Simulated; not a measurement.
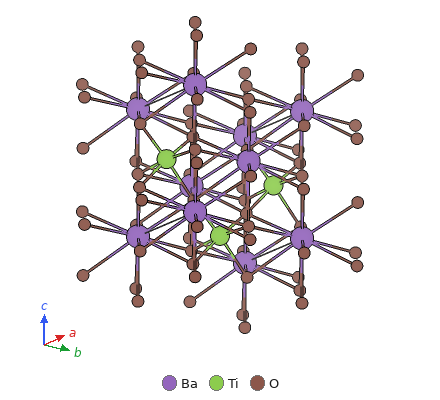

BaTiO3 (Amm2, No. 38): the end point of a relaxation (final pressure about 6.1 GPa) with DFT, PAW plane waves, r2scan.

```
CELL_PARAMETERS angstrom
3.94692 0.00000 0.00000
0.00000 5.60779 0.00000
0.00000 0.00000 5.62065
ATOMIC_POSITIONS crystal
Ba 0.00000 0.50000 0.49960
Ti 0.50000 0.50000 0.01063
O 0.00000 0.50000 0.98944
O 0.50000 0.25314 0.23717
O 0.50000 0.74686 0.23717
Ba 0.00000 0.00000 0.99960
Ti 0.50000 0.00000 0.51063
O 0.00000 0.00000 0.48944
O 0.50000 0.75314 0.73717
O 0.50000 0.24686 0.73717
```

What will an integrated-DPC-like image along [100] show? Simulated as the projected potential of neutral atoms (B = 0.8 Å²) blurred by a 0.80 Å probe, the thin-sample limit of integrated differential phase contrast. The display is stretched by a gamma of 0.8; percentages refer to the linear signal.

Answer. The projected structure repeats with a cell of 3.97 × 3.97 Å, 90°. The brightest columns hold 1 Ba per repeat; in falling brightness follow 1 Ti + 1 O (about 70 %), 1 O (about 15 %). Brightness is counted from the darkest point of the image. The closest visible columns (Ti + O and O) are 1.89 Å apart in projection. Along the beam the structure repeats every 3.95 Å (by the cell; the image doesn't show it).

```tsv
column	atoms along the beam per repeat	peak brightness
Ba	1 Ba	100 %
Ti + O	1 Ti, 1 O	70 %
O	1 O	15 %
```

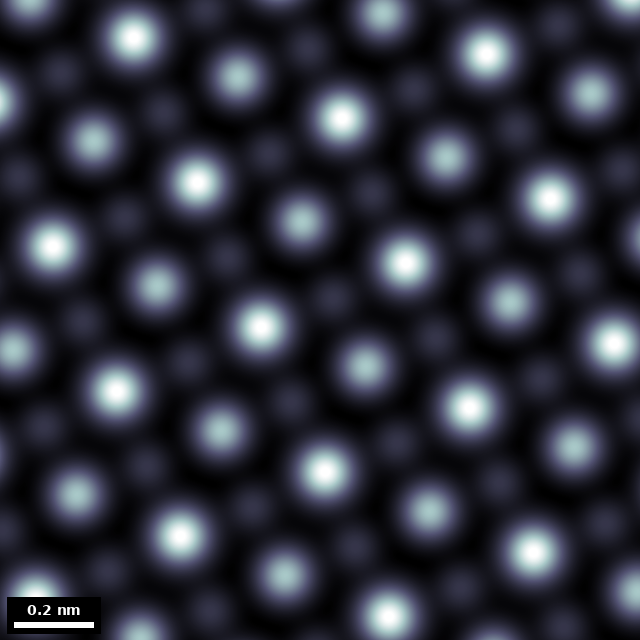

The simulated image.

The run behind this (10 atoms in its input) took 2.5 min of wall time on 2 threads of Arm Neoverse V1. The command was `dft run input.yaml --threads 2 --pin off --max-ram 4096MiB --backend cpu --events-out ev --progress --plain --runs-dir out`. The host was shared with other jobs. The program was a development build.
